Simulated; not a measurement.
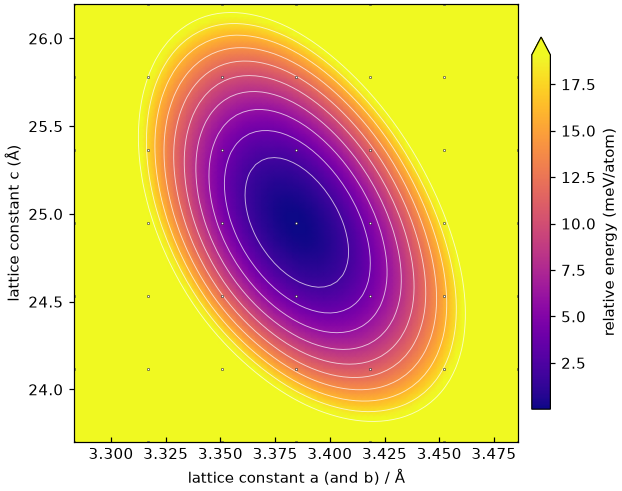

Hf₃N₄ (R-3m, No. 166; 7 atoms in the cell). 
- The energy is mapped over the lattice constants a and c of the conventional cell.
- The first coordinate is: lattice constant a (and b); the second: lattice constant c.
- Nothing is relaxed (fractional coordinates fixed).
- The grid has 7 × 7 points.
- Points are written as (first, second).
- Energies: meV/atom, counted from the lowest grid point.
- Theory: DFT PBEsol, scalar-relativistic, plane waves, PAW. Settings: cutoff 520 eV, k-mesh 9×9×9, gaussian smearing 0.05 eV, no spin polarisation.

The picture shows a smooth colour map with a few white contour lines, dots at the grid points, one colour for all values above the top of the scale. Between grid points the surface is interpolated.

### Where is the minimum, and how stiff is the well along each coordinate?

The interpolated minimum is at lattice constant a (and b) ≈ 3.385 Å, lattice constant c ≈ 24.95 Å. The curvatures there are about 62 eV/Å² and 0.26 eV/Å², with a cross term of about 1.7 eV/Å² (per cell of 7 atoms). Round the minimum the valley is somewhat tilted: raising lattice constant a (and b) shifts the best value of lattice constant c downwards (coupling k₁₂/√(k₁₁k₂₂) about 0.4).

PAW datasets: the set soft_1.

Cost: the run behind this (7 atoms in its input) took 33 min of wall time on 2 threads of Arm Neoverse N1. Command: `dft run input.yaml --threads 2 --pin off --max-ram 4096MiB --backend cpu --events-out ev --progress --plain --runs-dir out`. The host was shared with other jobs. The program was a development build.
